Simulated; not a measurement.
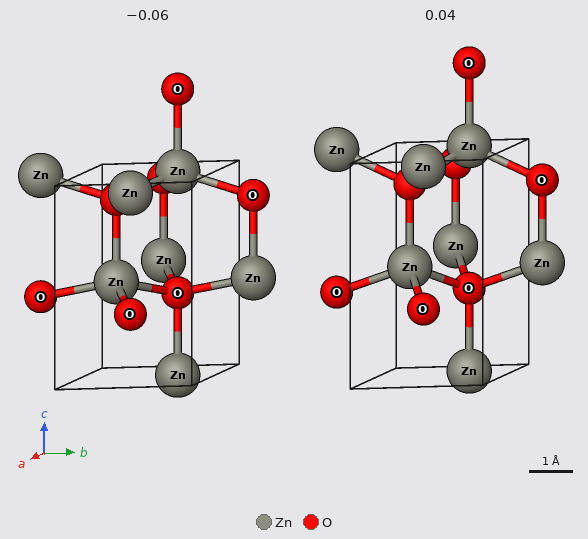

A crystal of ZnO (set up in P6_3mc), under uniaxial strain along c (a, b and atoms relaxed), with energies (extrapolated to zero smearing) counted from the relaxed crystal, which is the row at zero. The picture shows the first and the last member. A ball-and-stick model of the cell of the calculation, seen slightly off an axis.

Computed with an electronic-structure code: DFT r2SCAN, scalar-relativistic, plane waves, PAW. Set-up: plane-wave cutoff 500 eV; k-point mesh 12 × 12 × 6; occupations gaussian; smearing width 0.02 eV; no spin polarisation; force threshold 0.008 eV/Å.

| strain | energy (meV/atom) | a (Å) | c (Å) | band gap (eV) |
| --- | --- | --- | --- | --- |
| −0.06 | 16.59 | 3.303 | 4.900 | 1.34 |
| −0.04 | ? | ? | ? | ? |
| −0.02 | 2.02 | 3.257 | 5.108 | 1.28 |
| 0.0 | 0.00 | 3.235 | 5.212 | 1.24 |
| 0.02 | 2.25 | 3.214 | 5.317 | 1.19 |
| 0.04 | 9.22 | 3.193 | 5.421 | 1.13 |

Estimate the missing row from the others, and compare with the calculation.

A parabola through three neighbouring rows (−0.06, −0.02, 0.0) gives, with Lagrange weights, (0.3333)(16.59) + (1.0000)(2.02) + (−0.3333)(0.00) = 7.55 meV/atom. The calculation gives 7.78 meV/atom (a = 3.280 Å, c = 5.004 Å). The estimate is 0.23 meV/atom too low. For the gap a parabola through the rows −0.06, −0.02, 0.0 gives 1.31 eV, and the calculation 1.31 eV (semilocal gaps, lower than measured ones as a rule). From the first member to the last: O–Zn 1.964 → 1.979 Å, O–Zn 1.982 → 1.991 Å.

The whole series:

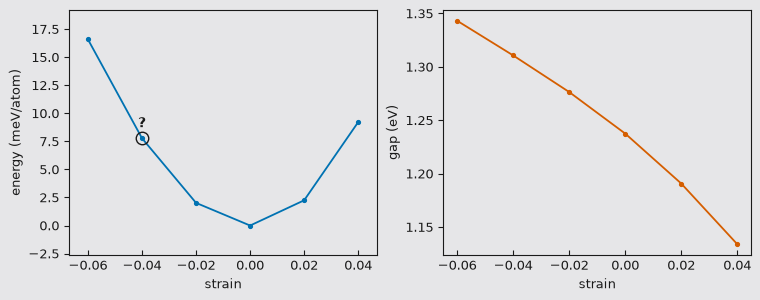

Whether another phase lies lower wasn't checked.

Wall-clock times with 4 atoms in the input, where recorded: r2SCAN single point, 23 s on one thread of Intel Xeon Platinum 8259CL (Skylake/Cascade Lake); r2SCAN cell relaxation (5 runs), 5.5 to 7.4 min each on one thread of Intel Xeon at 2.5 GHz (Skylake/Cascade Lake). Launch command: `dft run input.yaml --threads 1 --pin off --max-ram 2560MiB --backend cpu --events-out ev --progress --plain --runs-dir out`. Each time covers all that its run computed. The hosts were shared with other jobs. The program was a development build.
